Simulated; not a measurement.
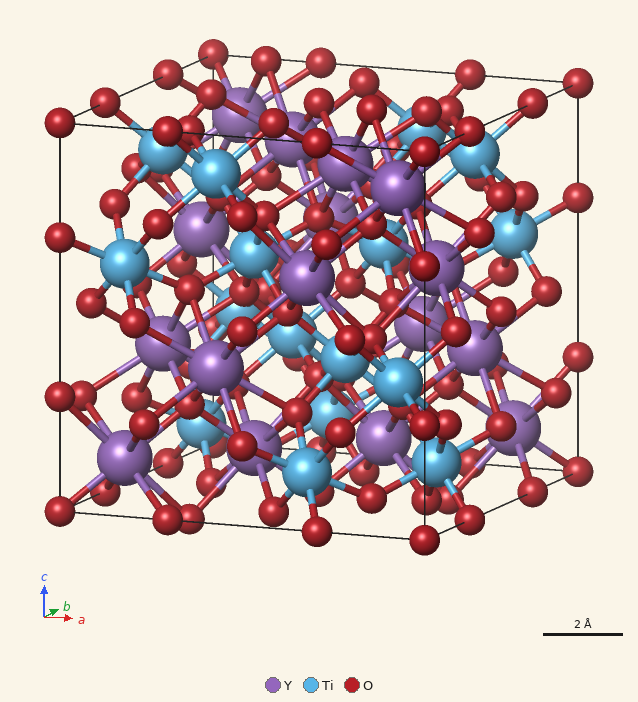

Figure 1. The structure (ball-and-stick view of the cell 4 times as large as that of the calculation, set on its symmetry axes, seen slightly off an axis; bonded neighbours outside the cell are drawn too).

Run report: Y2Ti2O7, field-gradient calculation (part 1 of 2)

Y2Ti2O7 (Fd-3m, 22 atoms in the cell), computed with DFT, PBE, plane waves, PAW, no spin polarisation.

The structure derives from a Materials Project entry. Some settings of this run were made unusual or wrong on purpose.

## The input
```yaml
crystal:
  lattice:
    - [0.0, 5.0509196, 5.0509196]
    - [5.0509196, 0.0, 5.0509196]
    - [5.0509196, 5.0509196, 0.0]
  atoms:
    - { symbol: "Y", position: [0.125, 0.125, 0.625] }
    - { symbol: "Y", position: [0.125, 0.625, 0.125] }
    - { symbol: "Y", position: [0.625, 0.125, 0.125] }
    - { symbol: "Y", position: [0.125, 0.125, 0.125] }
    - { symbol: Ti, position: [0.625, 0.625, 0.125] }
    - { symbol: Ti, position: [0.625, 0.125, 0.625] }
    - { symbol: Ti, position: [0.125, 0.625, 0.625] }
    - { symbol: Ti, position: [0.625, 0.625, 0.625] }
    - { symbol: O, position: [0.25, 0.25, 0.25] }
    - { symbol: O, position: [0.0, 0.0, 0.0] }
    - { symbol: O, position: [0.54507462, 0.95492538, 0.54507462] }
    - { symbol: O, position: [0.29507462, 0.70492538, 0.29507462] }
    - { symbol: O, position: [0.54507462, 0.54507462, 0.95492538] }
    - { symbol: O, position: [0.95492538, 0.54507462, 0.54507462] }
    - { symbol: O, position: [0.54507462, 0.95492538, 0.95492538] }
    - { symbol: O, position: [0.95492538, 0.95492538, 0.54507462] }
    - { symbol: O, position: [0.95492538, 0.54507462, 0.95492538] }
    - { symbol: O, position: [0.70492538, 0.29507462, 0.29507462] }
    - { symbol: O, position: [0.29507462, 0.70492538, 0.70492538] }
    - { symbol: O, position: [0.70492538, 0.29507462, 0.70492538] }
    - { symbol: O, position: [0.29507462, 0.29507462, 0.70492538] }
    - { symbol: O, position: [0.70492538, 0.70492538, 0.29507462] }
kpoints:
  mp_grid: { grid: [4, 4, 4] }
scf:
  occupations: { method: gaussian, width: 2.0 }
  max_iter: 50
hamiltonian:
  xc: pbe
  pseudopotentials: { kind: paw }
output:
  forces: true
  stress: true
  populations: true
  efg:
    quadrupole_moments_barn: { Ti: 0.247, O: -0.02558 }
    contact_densities: true
```

Run on 1 thread of AMD EPYC (Zen 5), 450 GiB of memory available, shared host.

Launch command:
```bash
dft run input.yaml --threads 1 --pin off --max-ram 2560MiB --backend cpu --events-out ev --progress --plain --runs-dir out
```

## Output
```
band count auto-derived: 133 (N_el = 176.0; filled up to band 88; 110 by the electrons, moments and atoms)
Y: output.efg is read without spin–orbit coupling, which moves field gradients at and beside such atoms by some per cent and up to a factor of two; PAW files take it under magnetization.noncollinear and magnetization.spin_orbit
Engine: dft, x86_64-unknown-linux-gnu
Pseudopotentials: kind: paw
Pseudopotential: Y, paw, valence charge 11, recommended cutoff 420 eV (normal), Y.paw
Pseudopotential: Ti, paw, valence charge 12, recommended cutoff 420 eV (normal), Ti.paw
Pseudopotential: O, paw, valence charge 6, recommended cutoff 420 eV (normal), O.paw
Functional definition: PBE
  parameter kappa = 0.804
  parameter beta = 0.06672455060314922
  exchange = pbe_x(kappa = kappa, mu = beta*pi^2/3)
  correlation = pbe_c(beta = beta)
Crystal: 22 atoms, lattice volume = 257.716 Å³
Basis set: ecut = 420 eV, 5029 PW (Γ), exchange–correlation on 96×96×96 points (8 copies of the dense FFT grid, shifted against one another)
Bands: 133, of which v1, the nominal top of the filled ones, is band 88 counted from 1 (87 counted from 0)
Symmetry: 48 space group operations
Space group: Fd-3m (ITA 227), of the structure as read, at distance tolerance 6.4e-5 Å
k-points: 8 of 64
Non-local potential: Y, projectors of the file, l = 0: 3, l = 1: 2, l = 2: 2, l = 3: 1
Non-local potential: Ti, projectors of the file, l = 0: 3, l = 1: 2, l = 2: 3, l = 3: 1
Non-local potential: O, projectors of the file, l = 0: 2, l = 1: 2, l = 2: 1
PAW form: soft (Blöchl's): semilocal exchange-correlation on the pseudo side does not see the compensation charge
PAW one-centre angular grid: Y, 590 points (default); XC on 64 Gauss nodes
PAW one-centre angular grid: Ti, 590 points (default); XC on 64 Gauss nodes
PAW one-centre angular grid: O, 110 points (default); XC on 64 Gauss nodes
Initial density: superposition of atomic densities (neutral atoms: chi_scale 0, normalization atom), corrected by the library's trained network
Initial wavefunctions: pseudopotential atomic-orbital guess
Functional: x = pbe(κ = 0.804, μ = 0.2195149727645171), c = pbe(β = 0.06672455060314922)
SCF iter   1: F=—  HF=-33378.385763 eV  |F-HF|=—  |Δ(HF+E_count)|=         —  Δρ=2.84e-2  dr2=2.87e0  ethr=1.77e-3  ⟨swp⟩=4.9  Hψ=3900  notcnv=0
preconditioner: auto → LDOS  [insulator: Δε(μ)=2.891 eV  Ē_g=14.822 eV  σ=2.000 eV  W_gap=0.69  n_scr=64 (ndim 8)  ℏωp=27.0 eV  f_vac=0.019  D(μ)=4.93/eV (n_scr^D=26)  ε∞_Penn≈4.3  β→1.0]
SCF iter   2: F=—  HF=-33378.065144 eV  |F-HF|=—  |Δ(HF+E_count)|=   3.21e-1  Δρ=1.32e-2  dr2=4.37e-1  ethr=1.63e-3  ⟨swp⟩=1.1  Hψ=1236  notcnv=0
SCF iter   3: F=—  HF=-33378.003272 eV  |F-HF|=—  |Δ(HF+E_count)|=   6.19e-2  Δρ=2.48e-3  dr2=1.23e-2  ethr=2.48e-4  ⟨swp⟩=2.0  Hψ=1485  notcnv=0
SCF iter   4: F=—  HF=-33378.000527 eV  |F-HF|=—  |Δ(HF+E_count)|=   2.75e-3  Δρ=7.02e-4  dr2=9.84e-4  ethr=7.00e-6  ⟨swp⟩=2.0  Hψ=1491  notcnv=0
SCF iter   5: F=—  HF=-33378.000318 eV  |F-HF|=—  |Δ(HF+E_count)|=   2.09e-4  Δρ=2.39e-4  dr2=1.14e-4  ethr=5.59e-7  ⟨swp⟩=2.0  Hψ=1434  notcnv=0
SCF iter   6: F=—  HF=-33378.000317 eV  |F-HF|=—  |Δ(HF+E_count)|=   1.09e-6  Δρ=4.40e-5  dr2=3.04e-6  ethr=6.46e-8  ⟨swp⟩=2.0  Hψ=1380  notcnv=0
SCF iter   7: F=—  HF=-33377.999952 eV  |F-HF|=—  |Δ(HF+E_count)|=   3.64e-4  Δρ=9.26e-6  dr2=1.55e-7  ethr=1.73e-9  ⟨swp⟩=2.1  Hψ=1959  notcnv=0
SCF iter   8: F=-33377.999952 eV  HF=-33377.999952 eV  |F-HF|=9.98e-9  |Δ(HF+E_count)|=   2.06e-8  Δρ=3.63e-6  dr2=2.45e-8  ethr=5.68e-11  ⟨swp⟩=4.2  Hψ=2902  notcnv=0
SCF 1 converged in 8 iterations: F = -33377.999952 eV  dr2 = 2.45e-8
  greatest PAW one-centre occupation: 0.999 electrons in one spin orbital (limit 2), on the Ti atom at site 7 (counted from 0), in its partial waves of l = 0
```

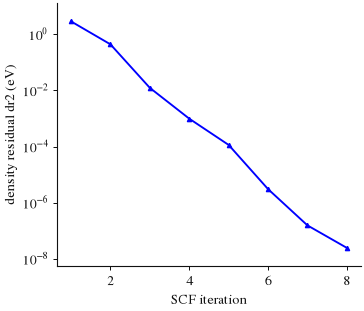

Figure 2. Convergence of the self-consistent field: density residual dr2 against the SCF iteration. The residual falls at every step.

```
SCF converged after 8 iterations
Free energy (F): -33377.999952 eV
Harris-Foulkes:  -33377.999952 eV  (|F-HF|=9.98e-9)
Internal energy: -33370.321475 eV  (E = F + TS)
E sigma→0 (E₀):  -33374.160713 eV
Entropy (-TS):   -7.678478 eV (-349.022 meV/atom)
Fermi energy:    11.222660 eV
--- Per-component energies (eV) ---
  E_band       = -980.325950
  E_kinetic    = 4785.312413
  E_local      = -10175.406519  (includes V_loc(G=0)·N_el)
  E_nonlocal   = 885.610820
  E_hartree    = 3765.498289
  E_xc         = -2132.487856
  E_vxc        = -2623.838548  (∫ρ·V_xc dr)
  E_paw        = -17697.052958  (= ΣΔE_a)
  E_vpaw       = -1383.042598  (= ΣTr[D̂ρ^β])
  E_aug_tail   = 0.035559  (compensation charges beyond the density's cutoff)
  E_ewald      = -12801.831222
  E_smearing   = -7.678478  (= −TS)
  E_closure    = 0.000000  (closes the sum)
  Σ components = -33377.999952   (vs F -33377.999952, Δ=0.00e0)
--- Forces (eV/Å), atoms counted from 1 ---
  atom   1  Y      0.00000000     0.00000000     0.00000000
  atom   2  Y      0.00000000    -0.00000000    -0.00000000
  atom   3  Y      0.00000000     0.00000000    -0.00000000
  atom   4  Y      0.00000000     0.00000000    -0.00000000
  atom   5  Ti     0.00000000     0.00000000    -0.00000000
  atom   6  Ti     0.00000000    -0.00000000    -0.00000000
  atom   7  Ti     0.00000000    -0.00000000     0.00000000
  atom   8  Ti     0.00000000    -0.00000000    -0.00000000
  atom   9  O     -0.00000000    -0.00000000    -0.00000000
  atom  10  O      0.00000000    -0.00000000     0.00000000
  atom  11  O     -0.00000000    -0.50214990    -0.00000000
  atom  12  O     -0.00000000    -0.50214990     0.00000000
  atom  13  O      0.00000000    -0.00000000    -0.50214990
  atom  14  O     -0.50214990     0.00000000     0.00000000
  atom  15  O      0.50214990    -0.00000000     0.00000000
  atom  16  O     -0.00000000     0.00000000     0.50214990
  atom  17  O      0.00000000     0.50214990    -0.00000000
  atom  18  O     -0.50214990    -0.00000000    -0.00000000
  atom  19  O      0.50214990    -0.00000000    -0.00000000
  atom  20  O      0.00000000     0.50214990     0.00000000
  atom  21  O     -0.00000000     0.00000000    -0.50214990
  atom  22  O     -0.00000000     0.00000000     0.50214990
  max |Σ_I F_I| component: 1.45e-18 eV/Å
--- Stress (GPa, compression-positive) ---
        7.134914       0.000000      -0.000000
        0.000000       7.134914      -0.000000
       -0.000000       0.000000       7.134914
  P = ⅓ Tr σ = 7.1349 GPa (71.349 kbar)
--- PAW observables at the nuclei: V_zz in 10²¹ V/m², potentials from the cell's mean, atoms counted from 1 ---
  atom   1  Y  V_zz =   -12.660300   η = 0.0000   by run symmetry: allowed
            electrostatic potential = -5716.430252 V   contact ρ = 443889.180720 e/Å³
  atom   2  Y  V_zz =   -12.660300   η = 0.0000   by run symmetry: allowed
            electrostatic potential = -5716.430252 V   contact ρ = 443889.180720 e/Å³
  atom   3  Y  V_zz =   -12.660300   η = 0.0000   by run symmetry: allowed
            electrostatic potential = -5716.430252 V   contact ρ = 443889.180720 e/Å³
  atom   4  Y  V_zz =   -12.660300   η = 0.0000   by run symmetry: allowed
            electrostatic potential = -5716.430252 V   contact ρ = 443889.180720 e/Å³
  atom   5  Ti V_zz =    +4.138078   η = 0.0000   by run symmetry: allowed   C_q = +24.7144 MHz
            electrostatic potential = -2529.539500 V   contact ρ = 56790.675808 e/Å³
  atom   6  Ti V_zz =    +4.138078   η = 0.0000   by run symmetry: allowed   C_q = +24.7144 MHz
            electrostatic potential = -2529.539500 V   contact ρ = 56790.675808 e/Å³
  atom   7  Ti V_zz =    +4.138078   η = 0.0000   by run symmetry: allowed   C_q = +24.7144 MHz
            electrostatic potential = -2529.539500 V   contact ρ = 56790.675808 e/Å³
  atom   8  Ti V_zz =    +4.138078   η = 0.0000   by run symmetry: allowed   C_q = +24.7144 MHz
            electrostatic potential = -2529.539500 V   contact ρ = 56790.675808 e/Å³
  atom   9  O  V_zz =    -0.000000   η = 0.0000   by run symmetry: forbidden   C_q = +0.0000 MHz
            electrostatic potential = -626.102977 V   contact ρ = 2156.670844 e/Å³
  atom  10  O  V_zz =    -0.000000   η = 0.0000   by run symmetry: forbidden   C_q = +0.0000 MHz
            electrostatic potential = -626.102977 V   contact ρ = 2156.670844 e/Å³
  atom  11  O  V_zz =    +0.713937   η = 0.4377   by run symmetry: allowed   C_q = -0.4416 MHz
            electrostatic potential = -626.341122 V   contact ρ = 2157.378758 e/Å³
  atom  12  O  V_zz =    +0.713937   η = 0.4377   by run symmetry: allowed   C_q = -0.4416 MHz
            electrostatic potential = -626.341122 V   contact ρ = 2157.378758 e/Å³
  atom  13  O  V_zz =    +0.713937   η = 0.4377   by run symmetry: allowed   C_q = -0.4416 MHz
            electrostatic potential = -626.341122 V   contact ρ = 2157.378758 e/Å³
  atom  14  O  V_zz =    +0.713937   η = 0.4377   by run symmetry: allowed   C_q = -0.4416 MHz
            electrostatic potential = -626.341122 V   contact ρ = 2157.378758 e/Å³
  atom  15  O  V_zz =    +0.713937   η = 0.4377   by run symmetry: allowed   C_q = -0.4416 MHz
            electrostatic potential = -626.341122 V   contact ρ = 2157.378758 e/Å³
  atom  16  O  V_zz =    +0.713937   η = 0.4377   by run symmetry: allowed   C_q = -0.4416 MHz
            electrostatic potential = -626.341122 V   contact ρ = 2157.378758 e/Å³
  atom  17  O  V_zz =    +0.713937   η = 0.4377   by run symmetry: allowed   C_q = -0.4416 MHz
            electrostatic potential = -626.341122 V   contact ρ = 2157.378758 e/Å³
  atom  18  O  V_zz =    +0.713937   η = 0.4377   by run symmetry: allowed   C_q = -0.4416 MHz
            electrostatic potential = -626.341122 V   contact ρ = 2157.378758 e/Å³
  atom  19  O  V_zz =    +0.713937   η = 0.4377   by run symmetry: allowed   C_q = -0.4416 MHz
            electrostatic potential = -626.341122 V   contact ρ = 2157.378758 e/Å³
  atom  20  O  V_zz =    +0.713937   η = 0.4377   by run symmetry: allowed   C_q = -0.4416 MHz
            electrostatic potential = -626.341122 V   contact ρ = 2157.378758 e/Å³
  atom  21  O  V_zz =    +0.713937   η = 0.4377   by run symmetry: allowed   C_q = -0.4416 MHz
            electrostatic potential = -626.341122 V   contact ρ = 2157.378758 e/Å³
  atom  22  O  V_zz =    +0.713937   η = 0.4377   by run symmetry: allowed   C_q = -0.4416 MHz
            electrostatic potential = -626.341122 V   contact ρ = 2157.378758 e/Å³
--- Band table (eV; the first three rows and the last of 8) ---
```

The run behind this (22 atoms in its input) took 13 s of wall time on one thread of AMD EPYC 9R45 (Zen 5). The machine was shared with other jobs. The program was a development build.
